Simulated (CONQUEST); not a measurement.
**Density-of-states run, with input and output: TiO**

TiO (4 atoms in the cell), computed with Kohn-Sham DFT of a periodic cell, LDA, PseudoDojo NC LDA, no spin polarisation (CONQUEST 1.3).

The structure derives from an entry of the Crystallography Open Database. It belongs to a series of runs on one base structure; here: atoms moved at random by about 0.02 A.

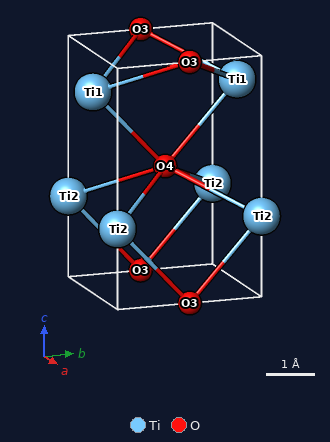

Figure 1. The structure as given in the input (ball-and-stick view of the cell of the calculation, seen slightly off an axis; atoms are numbered from 1 in the order of the input).

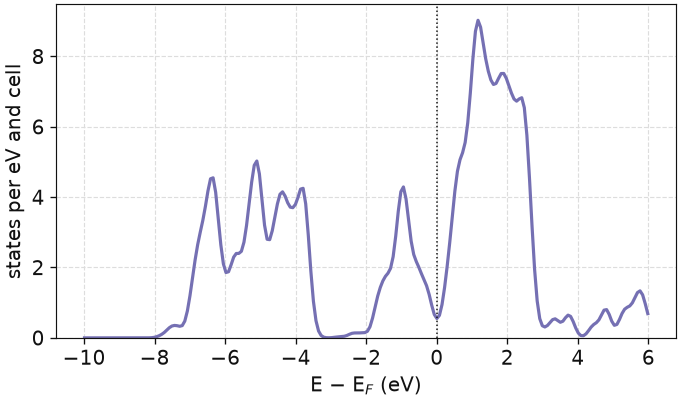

Figure 2. Density of states from the levels on the mesh of the run, whose fine structure reflects that mesh, with energies from the Fermi level of the run. At the top of the window the curve may fall because the computed bands end.

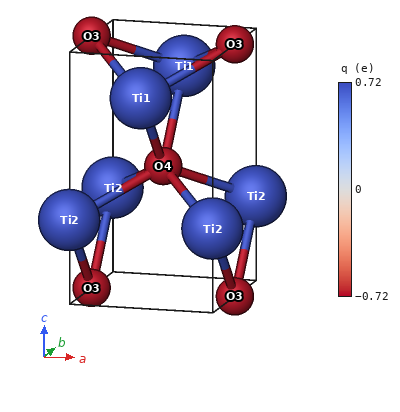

Figure 3. Mulliken charges, as the colour of each atom (ball-and-stick view of the cell of the calculation, seen slightly off an axis; atoms are numbered from 1 in the order of the input). By element: Ti +0.69 and O −0.69 e.

These pictures come from the run below.

**Input**
```
IO.Title TiO
IO.Coordinates coords.dat
IO.FractionalAtomicCoords T
IO.Iprint 2
IO.Iprint_init 1
General.NumberOfSpecies 2
General.PseudopotentialType hamann
AtomMove.TypeOfRun static
AtomMove.FullStress T
Grid.GridCutoff 150
DM.SolutionMethod diagon
Diag.MPMesh T
Diag.GammaCentred T
Diag.MPMeshX 7
Diag.MPMeshY 7
Diag.MPMeshZ 4
Diag.kT 0.00367493
minE.SCTolerance 1e-6
SC.MaxIters 100
IO.AtomChargeOutput T
IO.writeDOS T
IO.write_proj_DOS T
%block ChemicalSpeciesLabel
1 47.880 Ti
2 16.000 O
%endblock
```

Launch command:
```bash
Conquest, then PostProcessCQ with the Process lines added to Conquest_input
```

**The program's output**
```
Simulation cell dimensions:     5.7278 a0 x     6.1184 a0 x     9.9208 a0

      Atomic coordinates (a0)
         Atom         X         Y         Z  Species
            1    2.8425    0.0098    8.2715        1
            2    5.7064    0.0098    3.3111        1
            3    0.0103    3.0660    0.0067        2
            4    2.8741    3.0660    4.9671        2

         Monkhorst-Pack mesh:   7 x   7 x   4 gamma-centred
        This calculation includes non-local pseudopotentials,
         with a maximum core radius of      8.12936695

    Job title: TiO
    Job to be run: static calculation

    Ground state search:
      Support functions represented with PAO basis
      1:1 PAO to SF mapping
      Non-spin-polarised electrons
      Solving for the K matrix using diagonalisation
      Using Fermi-Dirac smearing

    Integration grid size:     32 x   36 x   60

    Integration grid spacing:  0.179 a0 x 0.170 a0 x 0.165 a0

    Number of species:  2
    --------------------------------------------------------
    |   #  mass (au)  Charge (e)  SF Rad (a0)  NSF  Label  |
    --------------------------------------------------------
    |   1     47.880      12.000        8.413   10  Ti     |
    |   2     16.000       6.000        5.191    4  O      |
    --------------------------------------------------------
          SCF tolerance:                 0.00000100
          SCF iterations:               100

    LibXC version:  6. 2. 2
    Using the LDA functional Slater exchange
    Using the LDA functional Perdew & Wang

           radial cut-off to be used is taken to be max PAO cut-off radius for this species:    8.129367

           greatest ang. mom. for making density from PAOs:  2

           radial cut-off to be used is taken to be max PAO cut-off radius for this species:    4.856058

           greatest ang. mom. for making density from PAOs:  1
    Minimum blocs/proc is     1080. Maximum blocs/proc is     1080
    set_atom_dens: In set_atomic_density, electrons :      36.000000000000
 matrix_size & matrix_size_padH =           28          28

    Screened ion int: energy:    -118.540898985696 Ha

    new_SC_potl: Starting.  Tolerance:  0.10000E-05

    PulayMixSC: Starting Pulay mixing, A_up =  0.500 A_dn =  0.500
    PulayMixSC: Spin non-polarised calculation.
          Harris-Foulkes Energy            :      -151.779699861722520 Ha
          GroundState Energy (E-(1/2)TS)   :      -151.780418956625056 Ha
          Free Energy (E-TS)               :      -151.781138051527591 Ha
          DFT Total Energy                 :      -151.411741866461341 Ha
          Total number of electrons        :        35.999999999999709
    PulayMixSC: Pulay iteration     1 residual:              0.83901E-02
          Harris-Foulkes Energy            :      -151.804835661508093 Ha
          GroundState Energy (E-(1/2)TS)   :      -151.805774357303250 Ha
          Free Energy (E-TS)               :      -151.806713053098434 Ha
          DFT Total Energy                 :      -150.728584131220657 Ha
          Total number of electrons        :        36.000007247112883
    PulayMixSC: Pulay iteration     2 residual:              0.12191E-01
          Harris-Foulkes Energy            :      -151.684365570828618 Ha
          GroundState Energy (E-(1/2)TS)   :      -151.684946104528649 Ha
          Free Energy (E-TS)               :      -151.685526638228652 Ha
          DFT Total Energy                 :      -151.610113460301307 Ha
          Total number of electrons        :        36.000008783531428
    PulayMixSC: Pulay iteration     3 residual:              0.36041E-02
          Harris-Foulkes Energy            :      -151.666608840309465 Ha
          GroundState Energy (E-(1/2)TS)   :      -151.667158942976954 Ha
          Free Energy (E-TS)               :      -151.667709045644415 Ha
          DFT Total Energy                 :      -151.666509910223226 Ha
          Total number of electrons        :        36.000013394461796
    PulayMixSC: Pulay iteration     4 residual:              0.32509E-03
          Harris-Foulkes Energy            :      -151.666568440192094 Ha
          GroundState Energy (E-(1/2)TS)   :      -151.667120094384899 Ha
          Free Energy (E-TS)               :      -151.667671748577732 Ha
          DFT Total Energy                 :      -151.666435353235158 Ha
          Total number of electrons        :        36.000014090470913
    PulayMixSC: Pulay iteration     5 residual:              0.15938E-03
          Harris-Foulkes Energy            :      -151.666541825395825 Ha
          GroundState Energy (E-(1/2)TS)   :      -151.667093179218824 Ha
          Free Energy (E-TS)               :      -151.667644533041823 Ha
          DFT Total Energy                 :      -151.666537212440090 Ha
          Total number of electrons        :        36.000015927647560
    PulayMixSC: Pulay iteration     6 residual:              0.26869E-04
          Harris-Foulkes Energy            :      -151.666541160645124 Ha
          GroundState Energy (E-(1/2)TS)   :      -151.667092334447290 Ha
          Free Energy (E-TS)               :      -151.667643508249455 Ha
          DFT Total Energy                 :      -151.666541083579745 Ha
          Total number of electrons        :        36.000016256789856
    PulayMixSC: Pulay iteration     7 residual:              0.37744E-05
          Harris-Foulkes Energy            :      -151.666541339098302 Ha
          GroundState Energy (E-(1/2)TS)   :      -151.667092461646803 Ha
          Free Energy (E-TS)               :      -151.667643584195332 Ha
          DFT Total Energy                 :      -151.666541336902156 Ha
          Total number of electrons        :        36.000016006322873
    PulayMixSC: Pulay iteration     8 residual:              0.65212E-06
    PulayMixSC: Reached SCF tolerance of  0.65212E-06 after      8 iterations
      | Number of electrons      =        36.000016
      |* band energy as 2Tr[K.H] =       -34.780604840190129 Ha
      |  screened ion-ion energy =      -118.540898985695875 Ha
      |  Ha correction           =        -1.569217459467217 Ha
      |  XC correction           =         3.224197558229681 Ha
      | GS Energy as E-(1/2)TS   =      -151.667092461646803 Ha
      | Free Energy as E-TS      =      -151.667643584195332 Ha
      |* Harris-Foulkes energy   =      -151.666541339098302 Ha
      |* DFT total energy        =      -151.666541336902156 Ha
      |  estimated accuracy      =        -0.000000002196145 Ha
    get_E_and_F: Change in energy during last step of electronic optimisation: -0.17845E-06

    BIBLIOGRAPHY: Please consider citing the following references in the conquest.bib file

    CONQUEST:         Bowler2002pt, Miyazaki2004, Nakata2020
    Basis:            Bowler2019
    DM:               Bowler:2006xr
    Pseudopotentials: Hamann2013, Bowler2019
    XC references from LibXC:
      P. A. M. Dirac.,  Math. Proc. Cambridge Philos. Soc. 26, 376 (1930)
```

**Summary**

```json
{"quantity": "outcome", "value": "converged"}
{"quantity": "space group (tolerance 0.01 Å)", "value": "Pm (6)"}
{"quantity": "electrons treated", "value": "36"}
{"quantity": "free energy", "value": "−4127.0868 eV"}
{"quantity": "Fermi energy of the self-consistent step", "value": "−4.912 eV"}
{"quantity": "gap on the k-point mesh", "value": "0.07 eV"}
{"quantity": "hardware", "value": "1 thread of Intel Xeon @ 2.90GHz (Ice Lake), 192 GiB of memory available, shared host"}
{"quantity": "wall time", "value": "24 s"}
{"quantity": "peak memory", "value": "0.35 GiB"}
```

Points of doubt noted for this run: small atomic basis.
